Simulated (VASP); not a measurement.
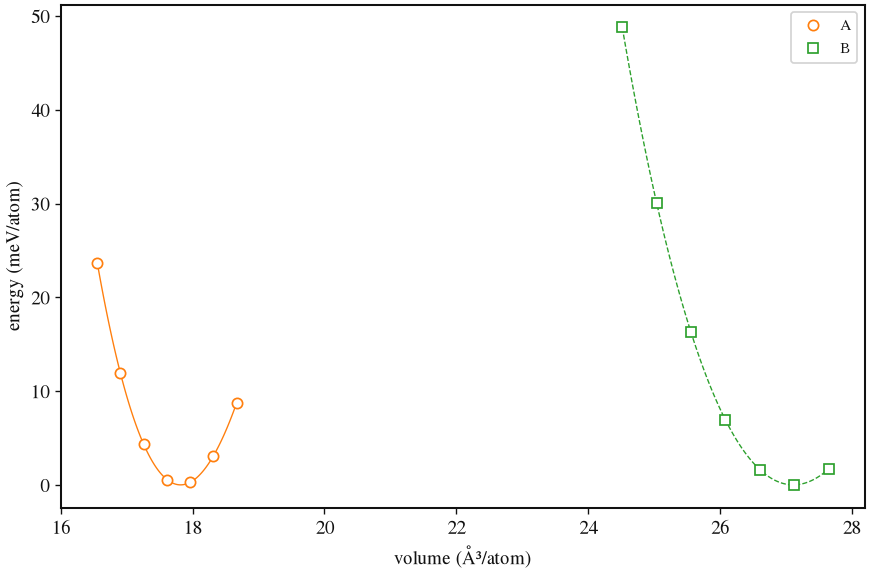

The figure compares two calculations of the energy against volume, each curve from its own zero. The first is for MgS, space group Fm-3m (No. 225).

The cell holds 2 atoms.

Method: plane-wave DFT, no spin polarisation; energies at scaled volumes of the given cell, shape and fractions fixed, counted from the fit's minimum, third-order Birch-Murnaghan fit (VASP 6.6.1). Level: PBE.

- k mesh: 9×9×9
- occupations: Fermi–Dirac
- smearing width: 0.05 eV
- potentials: VASP PAW PBE potentials, recommended
- wave cutoff: 520 eV

In the second, Mg is replaced by Pb on all its sites, which gives PbS in the same structure. The second calculation uses k mesh 8×8×8.

Which of A and B is the second calculation, and what did the change do?

B. The equilibrium volume rises from 17.82 to 27.12 Å³/atom (+52 %) and the bulk modulus falls from 74.6 to 53.0 GPa (−29 %).

For PbS, limits of the calculation: spin-orbit coupling left out, heavy elements.

V0 and the bulk modulus come from third-order Birch–Murnaghan fits.

Wall-clock times with 2 atoms in the input: PBE single point (2 runs), 15 to 16 s each; PBE equation of state (14 runs), 16 s to 2.2 min each. They ran on one MPI rank of AMD EPYC 7R13 (Zen 3) or Intel Xeon Platinum 8488C (Sapphire Rapids). The times give a sense of scale, and aren't a controlled comparison. The hosts were shared, so the times are rough.
